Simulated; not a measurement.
# Geometry relaxation of Al2O3

System: Al2O3 (10 atoms in the cell).
Method: DFT PBE, scalar-relativistic, plane waves, PAW, no spin polarisation.

The structure derives from an entry of the Crystallography Open Database. It belongs to a series of runs on one base structure; here: volume × 1.03, shape and atoms relaxed.

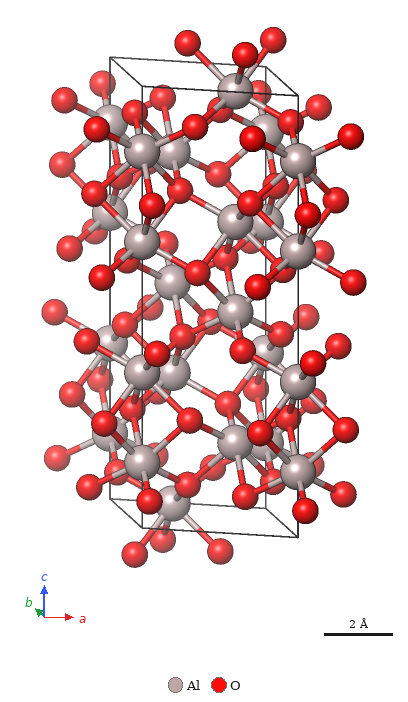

Fig. 1: The starting structure (ball-and-stick view of the cell 3 times as large as that of the calculation, set on its symmetry axes, seen slightly off an axis; bonded neighbours outside the cell are drawn too). An atom can appear more than once, as a periodic image.

### Input
```yaml
crystal:
  lattice:
    - [2.4281618164, 1.4018998783, 4.41781301]
    - [-2.4281618164, 1.4018998783, 4.41781301]
    - [0.0, -2.8037997567, 4.41781301]
  atoms:
    - { symbol: Al, position: [0.3521453632, 0.3521453632, 0.3521453632] }
    - { symbol: Al, position: [0.1478546368, 0.1478546368, 0.1478546368] }
    - { symbol: Al, position: [0.6478546368, 0.6478546368, 0.6478546368] }
    - { symbol: Al, position: [0.8521453632, 0.8521453632, 0.8521453632] }
    - { symbol: O, position: [0.5561715225, 0.9438284775, 0.25] }
    - { symbol: O, position: [0.25, 0.5561715225, 0.9438284775] }
    - { symbol: O, position: [0.9438284775, 0.25, 0.5561715225] }
    - { symbol: O, position: [0.4438284775, 0.0561715225, 0.75] }
    - { symbol: O, position: [0.75, 0.4438284775, 0.0561715225] }
    - { symbol: O, position: [0.0561715225, 0.75, 0.4438284775] }
basis:
  ecutwfc: 420
kpoints:
  mp_grid: { grid: [6, 6, 6] }
hamiltonian:
  xc: pbe
scf:
  occupations: { method: gaussian, width: 0.02 }
output:
  forces: true
  stress: true
  eigenvalues: true
relax:
  adjacent_minimum: "off"
  f_tol: 0.01
  max_steps: 30
  cell: { stress_tol: 0.1, fix: [volume] }
```

Command:
```bash
dft run input.yaml --threads 2 --pin off --max-ram 5120MiB --backend cpu --events-out ev --progress --plain --runs-dir out
```

### The program's output
```
Engine: dft, aarch64-unknown-linux-gnu
Pseudopotentials: kind: paw
Pseudopotential: Al, paw, valence charge 3, recommended cutoff 420 eV (normal), Al.paw
Pseudopotential: O, paw, valence charge 6, recommended cutoff 420 eV (normal), O.paw
Functional definition: PBE
  parameter kappa = 0.804
  parameter beta = 0.06672455060314922
  exchange = pbe_x(kappa = kappa, mu = beta*pi^2/3)
  correlation = pbe_c(beta = beta)
Crystal: 10 atoms, lattice volume = 90.230 Å³
Basis set: ecut = 420 eV, 1761 PW (Γ), exchange–correlation on 72×72×72 points (8 copies of the dense FFT grid, shifted against one another)
Bands: 34, of which v1, the nominal top of the filled ones, is band 24 counted from 1 (23 counted from 0)
Symmetry: 12 space group operations
Space group: R-3c (ITA 167), of the structure as read, at distance tolerance 4.5e-5 Å
k-points: 32 of 216
Non-local potential: Al, projectors of the file, l = 0: 2, l = 1: 2, l = 2: 1
Non-local potential: O, projectors of the file, l = 0: 2, l = 1: 2, l = 2: 1
PAW form: soft (Blöchl's): semilocal exchange-correlation on the pseudo side does not see the compensation charge
PAW one-centre angular grid: Al, 110 points (default); XC on 64 Gauss nodes
PAW one-centre angular grid: O, 110 points (default); XC on 64 Gauss nodes
Initial density: superposition of atomic densities (neutral atoms: chi_scale 0, normalization atom), corrected by the library's trained network
Initial wavefunctions: pseudopotential atomic-orbital guess
Functional: x = pbe(κ = 0.804, μ = 0.2195149727645171), c = pbe(β = 0.06672455060314922)
SCF iter   1: F=—  HF=-5569.553001 eV  |F-HF|=—  |Δ(HF+E_count)|=         —  Δρ=1.66e-3  dr2=1.39e-3  ethr=1.77e-3  ⟨swp⟩=7.6  Hψ=5690  notcnv=0  defer=2
preconditioner: auto → Resta (q_TF=auto, 2.456 Å⁻¹)  ε∞=3.6  [insulator: Δε(μ)=5.481 eV  Ē_g=16.875 eV  σ=0.020 eV  W_gap=1.00  n_scr=20 (ndim 8)  ℏωp=27.1 eV  f_vac=0.000  D(μ)=0.00/eV (n_scr^D=0)  ε∞_Penn≈3.6]
SCF iter   2: F=—  HF=-5569.554932 eV  |F-HF|=—  |Δ(HF+E_count)|=   1.93e-3  Δρ=8.71e-4  dr2=3.37e-4  ethr=2.90e-6  ⟨swp⟩=2.1  Hψ=2303  notcnv=0  defer=121
SCF iter   3: F=—  HF=-5569.555533 eV  |F-HF|=—  |Δ(HF+E_count)|=   6.01e-4  Δρ=2.05e-4  dr2=2.50e-5  ethr=7.02e-7  ⟨swp⟩=2.0  Hψ=1704  notcnv=0  defer=121
SCF iter   4: F=—  HF=-5569.555589 eV  |F-HF|=—  |Δ(HF+E_count)|=   5.54e-5  Δρ=5.42e-5  dr2=1.47e-6  ethr=5.22e-8  ⟨swp⟩=2.0  Hψ=1529  notcnv=0  defer=121
SCF iter   5: F=—  HF=-5569.555590 eV  |F-HF|=—  |Δ(HF+E_count)|=   1.14e-6  Δρ=1.67e-5  dr2=1.37e-7  ethr=3.07e-9  ⟨swp⟩=2.0  Hψ=1714  notcnv=0  defer=121
SCF iter   6: F=-5569.555590 eV  HF=-5569.555590 eV  |F-HF|=1.55e-9  |Δ(HF+E_count)|=   2.67e-8  Δρ=2.89e-6  dr2=4.18e-9  ethr=2.08e-10  ⟨swp⟩=10.2  Hψ=4787  notcnv=0
SCF 1 converged in 6 iterations: F = -5569.555590 eV  dr2 = 4.18e-9
  greatest PAW one-centre occupation: 0.858 electrons in one spin orbital (limit 2), on the O atom at site 7 (counted from 0), in its partial waves of l = 0
relax step   1: F+E_penalty+E_count = -5569.55558999 eV  Δ(F+E_penalty+E_count) = +0.000e0 eV  max|allowed force component| = 2.794e-2 eV/Å  Δτ_max = 0.0000 Å  P = -6.414 GPa  Ω = 90.230 Å³  fix = [volume]  reactions: volume -6.414 GPa  (6 SCF iters, dr2 threshold 1.00e-7 eV, accepted)
Initial density: handed on by an earlier stage of this run
Initial wavefunctions: those handed on with the density
iter 1 solved again at ethr=6.72e-8 eV; its pass at ethr=3.10e-3 eV (dr2=3.23e-5 eV) is discarded
SCF iter   1: F=—  HF=-5569.555755 eV  |F-HF|=—  |Δ(HF+E_count)|=         —  Δρ=2.82e-4  dr2=3.73e-5  ethr=6.72e-8  ⟨swp⟩=3.1  Hψ=4967  notcnv=0
preconditioner: auto → Resta (q_TF=auto, 2.456 Å⁻¹)  ε∞=3.6  [insulator: Δε(μ)=5.506 eV  Ē_g=16.883 eV  σ=0.020 eV  W_gap=1.00  n_scr=20 (ndim 8)  ℏωp=27.1 eV  f_vac=0.000  D(μ)=0.00/eV (n_scr^D=0)  ε∞_Penn≈3.6]
SCF iter   2: F=—  HF=-5569.555776 eV  |F-HF|=—  |Δ(HF+E_count)|=   2.09e-5  Δρ=1.38e-4  dr2=9.51e-6  ethr=6.72e-8  ⟨swp⟩=2.0  Hψ=1668  notcnv=0
SCF iter   3: F=—  HF=-5569.555774 eV  |F-HF|=—  |Δ(HF+E_count)|=   1.87e-6  Δρ=2.45e-5  dr2=3.62e-7  ethr=1.98e-8  ⟨swp⟩=2.4  Hψ=1739  notcnv=0
SCF iter   4: F=-5569.555774 eV  HF=-5569.555774 eV  |F-HF|=1.14e-9  |Δ(HF+E_count)|=   1.04e-8  Δρ=8.89e-6  dr2=4.55e-8  ethr=5.44e-10  ⟨swp⟩=6.7  Hψ=4689  notcnv=0
SCF 2 converged in 4 iterations: F = -5569.555774 eV  dr2 = 4.55e-8
  greatest PAW one-centre occupation: 0.858 electrons in one spin orbital (limit 2), on the O atom at site 9 (counted from 0), in its partial waves of l = 0
relax step   2: F+E_penalty+E_count = -5569.55577439 eV  Δ(F+E_penalty+E_count) = -1.844e-4 eV  max|allowed force component| = 3.364e-3 eV/Å  Δτ_max = 0.0014 Å  P = -6.380 GPa  Ω = 90.230 Å³  energy of the carried Pulay correction = +1.544e-16 eV  fix = [volume]  reactions: volume -6.380 GPa  (4 SCF iters, dr2 threshold 2.61e-7 eV, accepted)
iter 1 solved again at ethr=2.31e-9 eV; its pass at ethr=3.10e-3 eV (dr2=1.11e-6 eV) is discarded
SCF iter   1: F=—  HF=-5569.555780 eV  |F-HF|=—  |Δ(HF+E_count)|=         —  Δρ=7.20e-5  dr2=1.81e-6  ethr=2.31e-9  ⟨swp⟩=3.1  Hψ=5237  notcnv=0
preconditioner: auto → Resta (q_TF=auto, 2.456 Å⁻¹)  ε∞=3.6  [insulator: Δε(μ)=5.502 eV  Ē_g=16.881 eV  σ=0.020 eV  W_gap=1.00  n_scr=20 (ndim 8)  ℏωp=27.1 eV  f_vac=0.000  D(μ)=0.00/eV (n_scr^D=0)  ε∞_Penn≈3.6]
SCF iter   2: F=—  HF=-5569.555809 eV  |F-HF|=—  |Δ(HF+E_count)|=   2.93e-5  Δρ=3.59e-5  dr2=5.19e-7  ethr=2.31e-9  ⟨swp⟩=2.0  Hψ=1856  notcnv=0
SCF iter   3: F=-5569.555809 eV  HF=-5569.555809 eV  |F-HF|=2.40e-8  |Δ(HF+E_count)|=   6.36e-8  Δρ=8.47e-6  dr2=4.59e-8  ethr=1.67e-10  ⟨swp⟩=3.2  Hψ=4391  notcnv=0
SCF 3 converged in 3 iterations: F = -5569.555809 eV  dr2 = 4.59e-8
relax step   3: F+E_penalty+E_count = -5569.55580924 eV  Δ(F+E_penalty+E_count) = -3.485e-5 eV  max|allowed force component| = 1.811e-3 eV/Å  Δτ_max = 0.0002 Å  P = -6.388 GPa  Ω = 90.230 Å³  energy of the carried Pulay correction = +1.312e-14 eV  fix = [volume]  reactions: volume -6.388 GPa  (3 SCF iters, dr2 threshold 8.02e-8 eV, accepted)
Initial wavefunctions: pseudopotential atomic-orbital guess (no wavefunctions were taken with the density)
iter 1 solved again at ethr=2.25e-8 eV; its pass at ethr=3.10e-3 eV (dr2=1.08e-5 eV) is discarded
SCF iter   1: F=—  HF=-5569.555614 eV  |F-HF|=—  |Δ(HF+E_count)|=         —  Δρ=1.23e-5  dr2=6.27e-8  ethr=2.25e-8  ⟨swp⟩=3.7  Hψ=9038  notcnv=0
preconditioner: auto → Resta (q_TF=auto, 2.456 Å⁻¹)  ε∞=3.6  [insulator: Δε(μ)=5.501 eV  Ē_g=16.882 eV  σ=0.020 eV  W_gap=1.00  n_scr=20 (ndim 8)  ℏωp=27.1 eV  f_vac=0.000  D(μ)=0.00/eV (n_scr^D=0)  ε∞_Penn≈3.6]
SCF iter   2: F=—  HF=-5569.555645 eV  |F-HF|=—  |Δ(HF+E_count)|=   3.11e-5  Δρ=4.49e-6  dr2=7.50e-9  ethr=1.31e-10  ⟨swp⟩=2.6  Hψ=1776  notcnv=0
SCF iter   3: F=—  HF=-5569.555645 eV  |F-HF|=—  |Δ(HF+E_count)|=   5.44e-9  Δρ=2.44e-6  dr2=2.56e-9  ethr=1.56e-11  ⟨swp⟩=1.0  Hψ=1088  notcnv=0
SCF iter   4: F=-5569.555645 eV  HF=-5569.555645 eV  |F-HF|=3.37e-11  |Δ(HF+E_count)|=   2.52e-9  Δρ=2.61e-7  dr2=2.89e-11  ethr=1.00e-12  ⟨swp⟩=3.0  Hψ=4051  notcnv=0
SCF 4 converged in 4 iterations: F = -5569.555645 eV  dr2 = 2.89e-11
  greatest PAW one-centre occupation: 0.858 electrons in one spin orbital (limit 2), on the O atom at site 8 (counted from 0), in its partial waves of l = 0
relax step   4: F+E_penalty+E_count = -5569.55564523 eV  Δ(F+E_penalty+E_count) = +1.640e-4 eV  max|allowed force component| = 1.754e-3 eV/Å  Δτ_max = 0.0000 Å  P = -6.389 GPa  Ω = 90.230 Å³  fix = [volume]  reactions: volume -6.389 GPa  stress off target by 1.63e-2 GPa on what of the cell is left free  SCF on the basis re-selected at this cell (its energy is not comparable with the rows above)  (4 SCF iters)
```

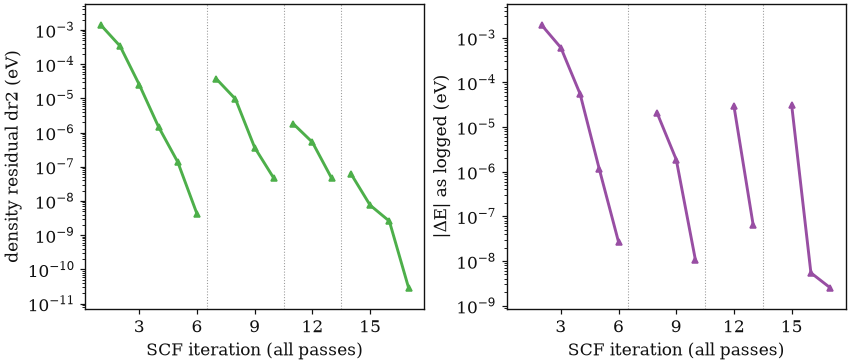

Fig. 2: Convergence of the self-consistent field: density residual dr2 and size of the energy change against the SCF iteration. The dotted lines part the SCF passes of the relaxation: geometry steps, rejected trials and re-solves on a re-selected basis. The passes take 6, 4, 3 and 4 iterations.

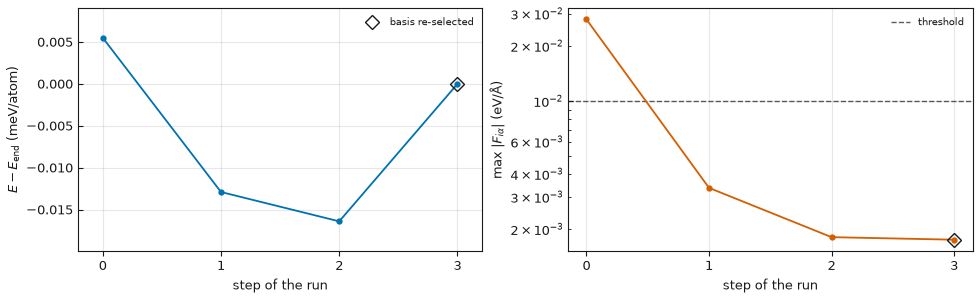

Fig. 3: Progress of the relaxation, step by step (the first geometry is step 0 here and step 1 in the log). The energy falls by next to nothing (0.0 meV per atom) in 2 geometry steps. The largest force component goes from 0.028 to 0.0018 eV/Å. The pressure goes from −6.41 to −6.39 GPa. The atoms keep their places relative to the cell (all moves are under 0.005 Å). The space group stays R-3c (No. 167). A last SCF at the same geometry on a re-selected plane-wave basis shifts the energy by +0.0 meV per atom.

```
basis re-selected at this cell: Δ(F+E_penalty+E_count) = +1.640e-4 eV, ΔP = -0.001 GPa vs the last step (what re-selecting the basis moved, of the pressure what is left beyond the Pulay correction that the steps carried, after the strain that the cell walked since its last selection, with what the two solves' SCF thresholds leave and, on support functions, any second-order correction that the steps lacked; it is no measure of the basis error at this ecutwfc). This SCF's stress stands 1.63e-2 GPa from its target on what of the cell is left free (relax.cell.stress_tol is 1.00e-1 GPa) and its largest allowed force component is 1.75e-3 eV/Å (relax.f_tol is 1.00e-2 eV/Å): within both
SCF converged after 4 iterations
Free energy (F): -5569.555645 eV
Harris-Foulkes:  -5569.555645 eV  (|F-HF|=3.37e-11)
Internal energy: -5569.555645 eV  (E = F + TS)
E sigma→0 (E₀):  -5569.555645 eV
Fermi energy:    9.732873 eV
--- Per-component energies (eV) ---
  E_band       = 39.506732
  E_kinetic    = 1172.191005
  E_local      = -2036.779336  (includes V_loc(G=0)·N_el)
  E_nonlocal   = 322.329571
  E_hartree    = 753.192752
  E_xc         = -610.667350
  E_vxc        = -693.258766  (∫ρ·V_xc dr)
  E_paw        = -2819.860935  (= ΣΔE_a)
  E_vpaw       = -231.376355  (= ΣTr[D̂ρ^β])
  E_aug_tail   = 0.015072  (compensation charges beyond the density's cutoff)
  E_ewald      = -2349.976424
  E_smearing   = -0.000000  (= −TS)
  E_closure    = -0.000000  (closes the sum)
  Σ components = -5569.555645   (vs F -5569.555645, Δ=0.00e0)
--- Forces (eV/Å), atoms counted from 1 ---
  atom   1  Al     0.00000000     0.00000000    -0.00003351
  atom   2  Al     0.00000000    -0.00000000     0.00003351
  atom   3  Al    -0.00000000    -0.00000000     0.00003351
  atom   4  Al    -0.00000000     0.00000000    -0.00003351
  atom   5  O     -0.00175400     0.00000000     0.00000000
  atom   6  O      0.00087700    -0.00151901    -0.00000000
  atom   7  O      0.00087700     0.00151901     0.00000000
  atom   8  O      0.00175400     0.00000000    -0.00000000
  atom   9  O     -0.00087700     0.00151901     0.00000000
  atom  10  O     -0.00087700    -0.00151901    -0.00000000
  max |Σ_I F_I| component: 4.55e-18 eV/Å
--- Stress (GPa, compression-positive) ---
       -6.381113       0.000000      -0.000000
        0.000000      -6.381113       0.000000
       -0.000000       0.000000      -6.405553
  P = ⅓ Tr σ = -6.3893 GPa (-63.893 kbar)
--- Band table (eV; the first three rows and the last of 32) ---
  k-point 0: bands = ["-11.7854", "-9.6860", "-9.4339", "-9.4339", "-9.1432", "-9.1432", "0.4081", "1.3460", "1.7735", "1.7735", "2.8315", "2.9937", "2.9937", "3.9420", "4.1580", "5.6604", "5.6604", "5.8139", "5.8139", "6.5635", "6.5635", "6.9708", "6.9708", "6.9821", "12.4836", "15.6933", "17.0100", "18.0068", "18.0068", "18.1688", "18.9352", "18.9352", "19.0660", "19.7418"]
  k-point 1: bands = ["-11.6539", "-9.7491", "-9.5054", "-9.4574", "-9.2045", "-9.1534", "0.5530", "1.1329", "1.5884", "2.3381", "2.3462", "2.9260", "3.7886", "4.4392", "4.4514", "5.2014", "5.5752", "5.6955", "5.8690", "6.1823", "6.3823", "6.6803", "6.9371", "6.9487", "13.1248", "16.1732", "16.6455", "17.6700", "17.7077", "18.0570", "18.9884", "19.1468", "19.4271", "19.5087"]
  k-point 2: bands = ["-11.2811", "-10.1549", "-9.4804", "-9.4566", "-9.3339", "-9.2123", "0.7473", "1.1978", "1.3885", "2.2281", "2.9754", "3.3950", "4.1135", "4.7551", "4.8588", "4.9346", "5.2555", "5.4078", "5.6489", "5.7108", "6.2262", "6.5009", "6.8048", "6.8339", "14.4426", "16.2092", "16.6065", "16.8696", "17.4689", "17.9892", "18.8351", "19.0578", "19.4924", "20.0082"]
  k-point 31: bands = ["-10.8764", "-10.8764", "-9.3045", "-9.3045", "-9.3045", "-9.3045", "1.6626", "1.6626", "2.8339", "2.8339", "2.8339", "2.8339", "3.0582", "3.0582", "4.8893", "4.8893", "5.1471", "5.1471", "5.1471", "5.1471", "6.6659", "6.6659", "6.6659", "6.6659", "15.0338", "15.0338", "17.6055", "17.6055", "18.7076", "18.7076", "19.2230", "19.2230", "19.2230", "19.2230"]
--- Relaxed structure (3 steps of the walk, 3 accepted, 1 SCFs on fresh bases) ---
  F+E_penalty+E_count = -5569.55564523 eV   max|allowed force component| = 1.754e-3 eV/Å   (the final SCF, on the basis selected at the relaxed cell)
  cell:  # Å, volume = 90.2305 Å³
    - [2.427267230589279, 1.4013833889591985, 4.42107004002464]
    - [-2.427267230589279, 1.4013833889591985, 4.42107004002464]
    - [1.1985260699649118e-34, -2.802766777968434, 4.42107004000878]
  atoms:
    - { symbol: Al, position: [0.35219099459991504, 0.35219099459991504, 0.352190994599915] }
    - { symbol: Al, position: [0.147809005400085, 0.147809005400085, 0.14780900540008496] }
    - { symbol: Al, position: [0.6478090054000851, 0.6478090054000851, 0.647809005400085] }
    - { symbol: Al, position: [0.8521909945999148, 0.8521909945999148, 0.8521909945999148] }
    - { symbol: O, position: [0.5559231414436949, 0.944076858556305, 0.25000000000000006] }
    - { symbol: O, position: [0.25000000000000006, 0.5559231414436949, 0.9440768585563051] }
    - { symbol: O, position: [0.944076858556305, 0.25, 0.5559231414436948] }
    - { symbol: O, position: [0.444076858556305, 0.05592314144369498, 0.75] }
    - { symbol: O, position: [0.75, 0.444076858556305, 0.05592314144369509] }
    - { symbol: O, position: [0.055923141443695035, 0.75, 0.4440768585563051] }
```

### Trajectory as extended XYZ (Å, eV, eV/Å), 4 frames, from step=1 to step=4
```
10
Lattice="2.4282 1.4019 4.4178 -2.4282 1.4019 4.4178 0.0000 -2.8038 4.4178" Properties=species:S:1:pos:R:3:forces:R:3 step=1 energy=-5569.55559 pressure_GPa=-6.41
Al    0.0000    0.0000    4.6671    0.0000   0.0000   0.0130
Al    0.0000    0.0000    1.9596    0.0000   0.0000  -0.0130
Al    0.0000    0.0000    8.5863    0.0000   0.0000  -0.0130
Al    0.0000    0.0000   11.2939    0.0000   0.0000   0.0130
O    -0.9413    1.4019    7.7312   -0.0279   0.0000   0.0000
O    -0.7434   -1.5161    7.7312    0.0140  -0.0242   0.0000
O     1.6847    0.1142    7.7312    0.0140   0.0242   0.0000
O     0.9413   -1.4019    5.5223    0.0279   0.0000   0.0000
O     0.7434    1.5161    5.5223   -0.0140   0.0242   0.0000
O    -1.6847   -0.1142    5.5223   -0.0140  -0.0242   0.0000
10
Lattice="2.4268 1.4011 4.4229 -2.4268 1.4011 4.4229 0.0000 -2.8022 4.4229" Properties=species:S:1:pos:R:3:forces:R:3 step=2 energy=-5569.55577 pressure_GPa=-6.38
Al    0.0000    0.0000    4.6731    0.0000   0.0000  -0.0021
Al    0.0000    0.0000    1.9613    0.0000   0.0000   0.0021
Al    0.0000    0.0000    8.5957    0.0000   0.0000   0.0021
Al    0.0000    0.0000   11.3075    0.0000   0.0000  -0.0021
O    -0.9421    1.4011    7.7401    0.0034   0.0000   0.0000
O    -0.7423   -1.5165    7.7401   -0.0017   0.0029   0.0000
O     1.6844    0.1154    7.7401   -0.0017  -0.0029   0.0000
O     0.9421   -1.4011    5.5287   -0.0034   0.0000   0.0000
O     0.7423    1.5165    5.5287    0.0017  -0.0029   0.0000
O    -1.6844   -0.1154    5.5287    0.0017   0.0029   0.0000
10
Lattice="2.4273 1.4014 4.4211 -2.4273 1.4014 4.4211 0.0000 -2.8028 4.4211" Properties=species:S:1:pos:R:3:forces:R:3 step=3 energy=-5569.55581 pressure_GPa=-6.39
Al    0.0000    0.0000    4.6712    0.0000   0.0000  -0.0001
Al    0.0000    0.0000    1.9604    0.0000   0.0000   0.0001
Al    0.0000    0.0000    8.5920    0.0000   0.0000   0.0001
Al    0.0000    0.0000   11.3028    0.0000   0.0000  -0.0001
O    -0.9422    1.4014    7.7369   -0.0018   0.0000   0.0000
O    -0.7426   -1.5166    7.7369    0.0009  -0.0016   0.0000
O     1.6847    0.1152    7.7369    0.0009   0.0016   0.0000
O     0.9422   -1.4014    5.5263    0.0018   0.0000   0.0000
O     0.7426    1.5166    5.5263   -0.0009   0.0016   0.0000
O    -1.6847   -0.1152    5.5263   -0.0009  -0.0016   0.0000
10
Lattice="2.4273 1.4014 4.4211 -2.4273 1.4014 4.4211 0.0000 -2.8028 4.4211" Properties=species:S:1:pos:R:3:forces:R:3 step=4 energy=-5569.55565 pressure_GPa=-6.39
Al    0.0000    0.0000    4.6712    0.0000   0.0000   0.0000
Al    0.0000    0.0000    1.9604    0.0000   0.0000   0.0000
Al    0.0000    0.0000    8.5920    0.0000   0.0000   0.0000
Al    0.0000    0.0000   11.3028    0.0000   0.0000   0.0000
O    -0.9422    1.4014    7.7369   -0.0018   0.0000   0.0000
O    -0.7426   -1.5166    7.7369    0.0009  -0.0015   0.0000
O     1.6847    0.1152    7.7369    0.0009   0.0015   0.0000
O     0.9422   -1.4014    5.5263    0.0018   0.0000   0.0000
O     0.7426    1.5166    5.5263   -0.0009   0.0015   0.0000
O    -1.6847   -0.1152    5.5263   -0.0009  -0.0015   0.0000
```

### Key numbers

| quantity | value |
| --- | --- |
| outcome | converged |
| space group (tolerance 0.01 Å) | R-3c (167) |
| electrons treated | 48 |
| free energy | −5569.5556 eV |
| Fermi energy | 9.733 eV |
| gap on the k-point mesh | 5.50 eV |
| pressure | −6.39 GPa |
| final volume | 90.23 Å³ |
| largest force (length of the vector) at the end | 0.002 eV/Å |
| final cell | a = 5.235 Å, b = 5.235 Å, c = 5.235 Å, α = 55.25°, β = 55.25°, γ = 55.25° |
| hardware | 2 threads of Arm Neoverse V2, 24 GiB of memory available, shared host |
| wall time | 9.6 s (CPU time 19 s) |
| peak memory | 0.39 GiB |

### Notes

The cell is under a tension of 6.4 GPa at this level, so it is not at its volume of zero pressure.
